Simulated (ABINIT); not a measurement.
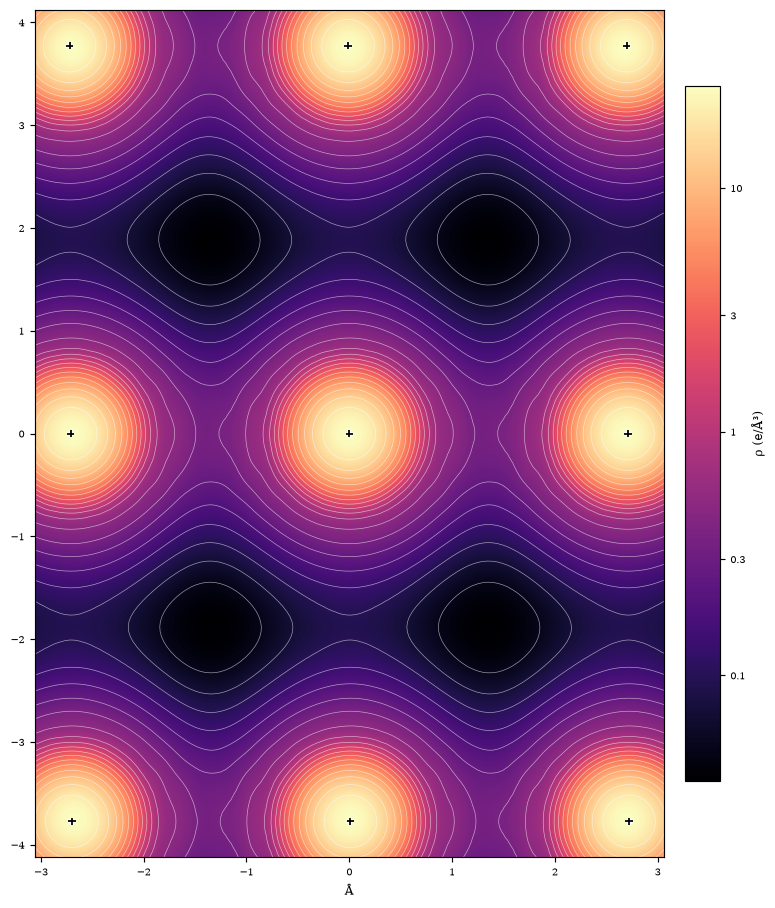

The valence electron density on a plane through atoms (crosses mark nuclei in the plane).

Method: ABINIT, Kohn-Sham DFT of a periodic cell, PBE, JTH PAW PBE v2.0.

Candidates:
A. SiO2, a = 4.95 Å, b = 4.95 Å, c = 7.31 Å, α = 90.00°, β = 90.00°, γ = 90.00°. Space group I-42d; a cell that goes back to a database of computed crystals (as listed there, or changed since), not necessarily the ambient phase; computed pressure about 3 GPa in this cell.
B. As, a = 2.67 Å, b = 2.71 Å, c = 2.73 Å, α = 89.26°, β = 88.59°, γ = 89.49°. Space group P-1; a cell that goes back to a database of computed crystals (as listed there, or changed since), not necessarily the ambient phase; computed pressure about 2 GPa in this cell.

Which candidate gave the map?

Answer. Candidate B: As on the (101) plane of the conventional cell, which holds As. As–As (2.71 Å): the density is about 0.35 e/Å³ at the midpoint.

Run times: of two timed runs behind this (PBE single point), the shorter took 39 s of wall time and the longer 61 s, on 1 to 4 threads or MPI ranks of Arm Neoverse V1. Launch command of the longer: `mpirun --bind-to none -np 4 abinit run.abi > log 2>&1`. The hosts were shared, so the times are rough.
